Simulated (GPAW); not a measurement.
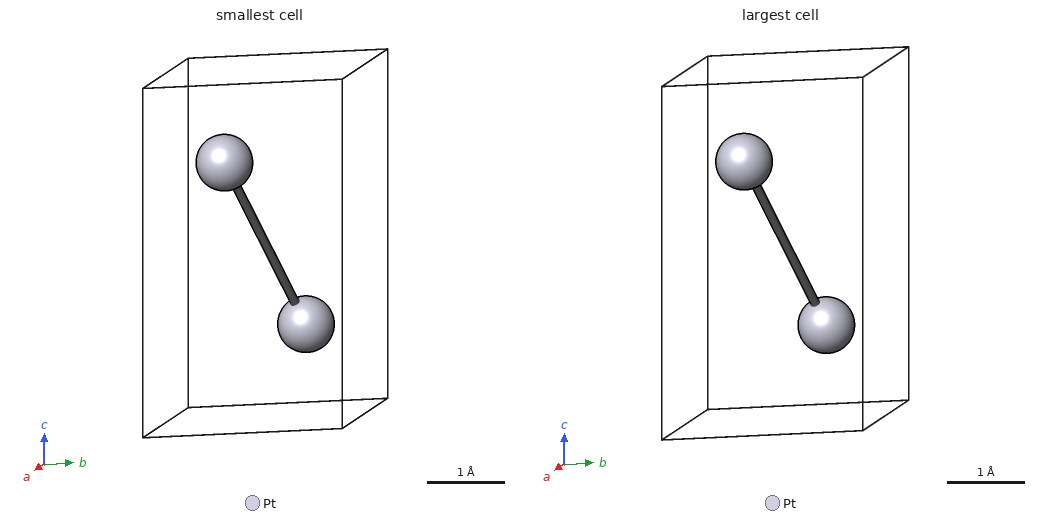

Pt, hexagonal close-packed (Mg type), space group P6₃/mmc (No. 194), relaxed (cell and atoms, zero pressure) with five choices of dispersion term on top of PBEsol; the smallest and the largest of the relaxed conventional cells are drawn to one scale (sticks follow a distance rule). The start was a structure listed in the Materials Project. This isn't the form of Pt at room conditions, which is fcc.

Alike in all runs: GPAW 26.7.0; functional PBEsol; potentials PAW data sets generated in the run's folder for this functional; cutoff 600 eV; k mesh 8 × 8 × 4 on the run's cell of 2 atoms; occupations fermi-dirac, width 0.05 eV; no spin polarisation; no spin-orbit coupling. All runs are metallic.

| level | volume (Å³/atom) | a (Å) | c (Å) |
| --- | --- | --- | --- |
| D4 | 14.90 | 2.729 | 4.621 |
| D3(BJ)-ATM | 14.83 | 2.725 | 4.611 |
| D3(BJ) | ? | ? | ? |
| none | 15.12 | 2.741 | 4.649 |
| D3 | 14.71 | 2.717 | 4.603 |

**What does D3(BJ) give?**

Volume 14.71 Å³/atom; a 2.719 Å; c 4.596 Å. That is level with D3 in volume.

**Order the levels by the relaxed volume, smallest first.**

D3(BJ) and D3 (14.71 Å³/atom), D3(BJ)-ATM (14.83 Å³/atom), D4 (14.90 Å³/atom), none (15.12 Å³/atom). Rows within a few tenths of a per cent can't be told apart.

Caveat: the grids may change between steps; pairwise dispersion terms can overbind metals strongly; spin-orbit coupling is left out, which matters for Pt, if less for volumes and forces than for levels.

Timing: 5 timed runs behind this (inputs of 2 atoms) took 84 s to 1.9 min of wall time each (median 1.8 min), on one thread of Arm Neoverse V1. Of these: PBEsol cell relaxation, 84 s; PBEsol+D4 cell relaxation, 1.7 min; PBEsol+D3(BJ) cell relaxation, 1.8 min; PBEsol+D3 cell relaxation, 1.9 min. This isn't a like-for-like benchmark. The hosts were shared with other jobs, which can slow a run.
